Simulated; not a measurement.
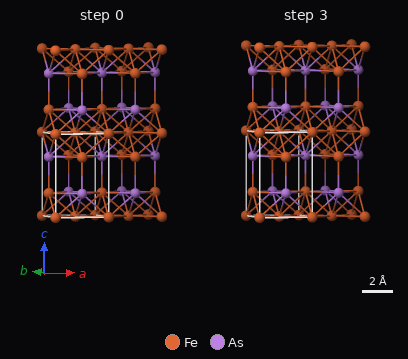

The structure of solid Fe2As (built on the Fe2As-type type) before (left) and after (right) a relaxation, at one scale.

A ball-and-stick model of the cell of the calculation, repeated 2 × 1 × 2 with one cell outlined, seen from a free direction.

Case: volume × 0.980.

Computed with DFT r2SCAN, scalar-relativistic, plane waves, PAW. (plane-wave cutoff 500 eV; k-point mesh 8 × 8 × 6; occupations gaussian; smearing width 0.05 eV; collinear spin; cell relaxed at fixed volume; force threshold 0.01 eV/Å; at most 40 steps)

**What changed between the two?**

The run was cut off at its time limit before it had confirmed the relaxation, so the last structure need not be the relaxed one. Over 3 geometry steps the energy falls by 5.8 meV per cell of the calculation. Largest force component: 0.096 eV/Å at the start, 0.037 eV/Å at the end. The pressure goes from 2.77 to 1.54 GPa. The largest moves relative to the cell, 0.050 Å, are those of Fe atoms. Largest moves by element: Fe 0.050 Å, As 0.005 Å. The drawn cell changes at constant volume: a = b 3.781 → 3.747 Å (−0.9 %), c 5.764 → 5.866 Å (+1.8 %). Near-neighbour distances that change, for instance: Fe–Fe 2.487 → 2.526 Å, Fe–Fe 2.673 → 2.650 Å, As–Fe 2.673 → 2.650 Å, As–Fe 2.512 → 2.501 Å. The space group stays P4/nmm (No. 129). The run took 3 min on 4 threads of Arm Neoverse V2 (shared host), peak memory 1 GiB.
